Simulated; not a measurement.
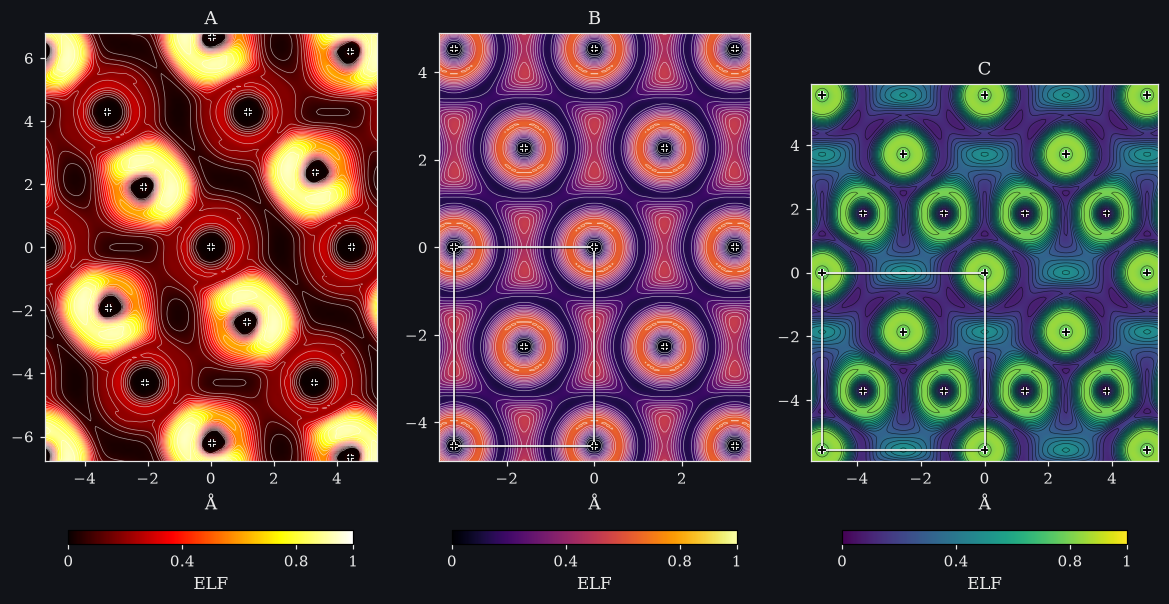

The electron localisation function of 3 systems, each on a plane through atoms (crosses mark nuclei in the plane).

The calculation used DFT PBEsol, scalar-relativistic, plane waves, PAW.

System 1: InP3, the (110) plane of the conventional cell. Space group R-3m.

```
In P
1.0
     7.42997    0.00000    0.00000
    -3.71499    6.43455    0.00000
     0.00000    0.00000    9.83813
In P
6 18
Direct
  0.00000 0.00000 0.27328
  0.66667 0.33333 0.60661
  0.33333 0.66667 0.93995
  0.66667 0.33333 0.06005
  0.33333 0.66667 0.39339
  0.00000 0.00000 0.72672
  0.51784 0.48216 0.27687
  0.18451 0.81549 0.61020
  0.85117 0.14883 0.94354
  0.51784 0.03568 0.27687
  0.18451 0.36901 0.61020
  0.85117 0.70235 0.94354
  0.96432 0.48216 0.27687
  0.63099 0.81549 0.61020
  0.29765 0.14883 0.94354
  0.14883 0.85117 0.05646
  0.81549 0.18451 0.38980
  0.48216 0.51784 0.72313
  0.70235 0.85117 0.05646
  0.36901 0.18451 0.38980
  0.03568 0.51784 0.72313
  0.14883 0.29765 0.05646
  0.81549 0.63099 0.38980
  0.48216 0.96432 0.72313
```

System 2: Ti, the (110) plane of the conventional cell. Space group Im-3m; computed without spin polarisation.

System 3: HfN, the (110) plane of the conventional cell. Space group P6₃/mmc; a cell that goes back to a database of computed crystals (as listed there, or changed since), not necessarily the ambient phase.

Q: Match each panel to its system.

A: Panel A is system 1, InP3: the plane holds In and P. In–P (2.64 Å): the ELF peaks at about 0.90 in the valence shell of P, 0.8 Å from its nucleus, and is about 0.55 at the midpoint. Panel B is system 2, Ti: the plane holds Ti. Ti–Ti (2.78 Å): the ELF is about 0.20 at the midpoint: no shared electron pair shows on this line. Panel C is system 3, HfN: the plane holds Hf and N. Hf–N (2.25 Å): the ELF peaks at about 0.80 in the valence shell of N, 0.6 Å from its nucleus, and is about 0.20 at the midpoint; no shared electron pair shows on this line.

Wall times: PBEsol single point (2 runs), 6.5 to 27 s each on one thread of Intel Xeon Platinum 8375C (Ice Lake); PBEsol cell relaxation (8 atoms), 23 s on 2 threads of Intel Xeon 6975P-C (Granite Rapids). Launch command of the longest: `dft run input.yaml --threads 1 --pin off --max-ram 2560MiB --backend cpu --events-out ev --progress --plain --runs-dir out`. This isn't a like-for-like benchmark. The hosts were shared, so the times are rough. The program was a development build.
